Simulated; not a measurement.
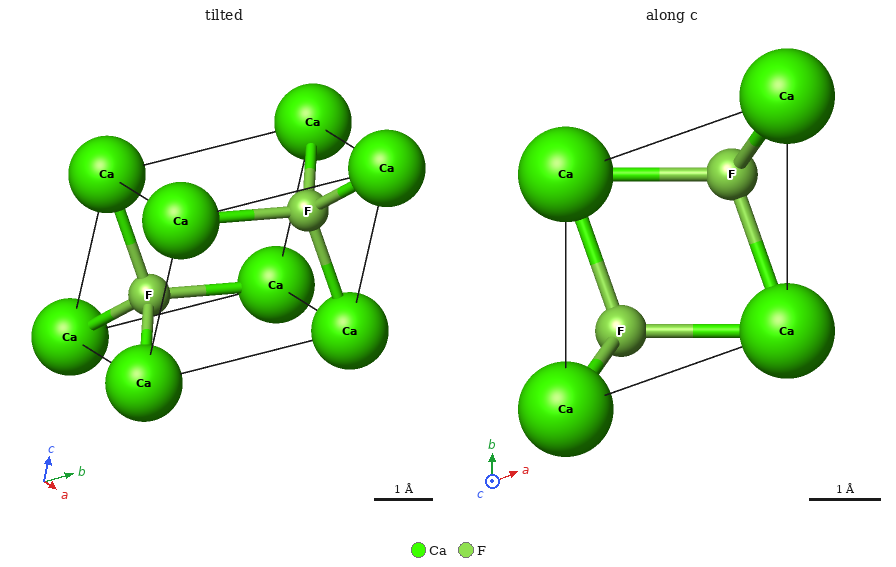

Drawn in the ball-and-stick manner and seen slightly off an axis and along the c axis. The parallelepiped is the simulation cell.

This input was run:
```yaml
crystal:
  lattice:
    - [0.0, 2.7196081857, 2.7196081857]
    - [2.7196081857, 0.0, 2.7196081857]
    - [2.7196081857, 2.7196081857, 0.0]
  atoms:
    - { symbol: Ca, position: [0.0, 0.0, 0.0] }
    - { symbol: F, position: [0.75, 0.75, 0.75] }
    - { symbol: F, position: [0.25, 0.25, 0.25] }
basis:
  ecutwfc: 500
kpoints:
  mp_grid: { grid: [6, 6, 6] }
hamiltonian:
  xc: r2scan
scf:
  occupations: { method: fixed }
output: {}
phonons:
  method: dfpt
  dielectric: true
  rigid_motions: translations
```
Run as:
```sh
dft run input.yaml --threads 8 --pin off --max-ram 14336MiB --backend cpu --events-out ev --progress --plain --runs-dir out
```

The numbers come from DFT r2SCAN, scalar-relativistic, plane waves, PAW, using an energy cutoff of 500 eV, 6×6×6 k-mesh, no spin polarisation.

Q: Does it come out as a metal, or with a gap?

A: An insulator at this level, with a gap of 8.03 eV on the k-mesh (the true edges may lie between mesh points, so the gap can be somewhat smaller).

Q: What value of the electronic dielectric constant results?

A: ε∞ averages 2.2.

The model was built from a structure listed in the Materials Project. Earlier steps of the study may have refined or changed the cell and positions. The program was used for an electronic-structure calculation on it.

Time and hardware: a run of the r2SCAN phonon calculation behind this took 9.2 s on 8 threads of Arm Neoverse V1, with a peak memory of 3.2 GiB. The host was shared with other jobs. The program was a development build.
